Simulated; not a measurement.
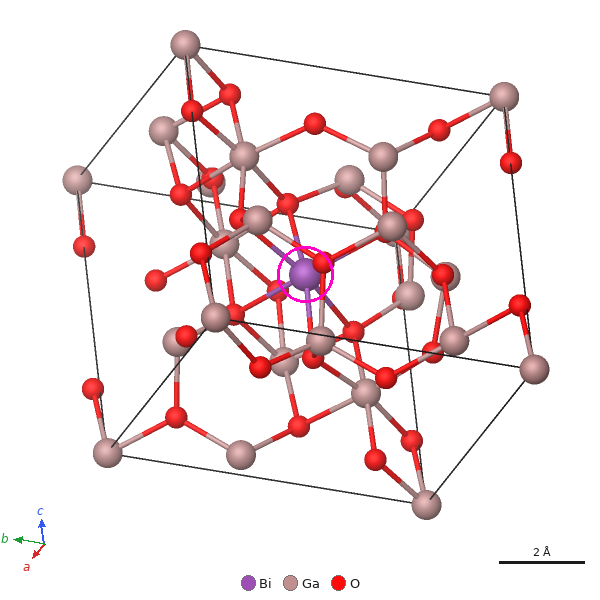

Crystal structure, ball-and-stick style, seen from a general direction. Lines trace the edges of the supercell. The host is Ga2O3, in a cell of 40 sites, and the cell is neutral. A ring marks the defect's site.

> Which defect is modelled here, and what are its neighbours?

Bismuth on a gallium site (a substitutional impurity). It is bonded to six O in a distorted octahedral arrangement at about 2.2 to 2.4 Å.

The atoms were relaxed in the host's cell with the program, DFT PBE, scalar-relativistic, plane waves, PAW.

Time and hardware: the PBE relaxation behind this (40 atoms in its input) needed 73 s of wall time on 8 threads of Arm Neoverse V2, with a peak memory of 2.1 GiB. The machine was shared, so the time is rough. The program was a development build.
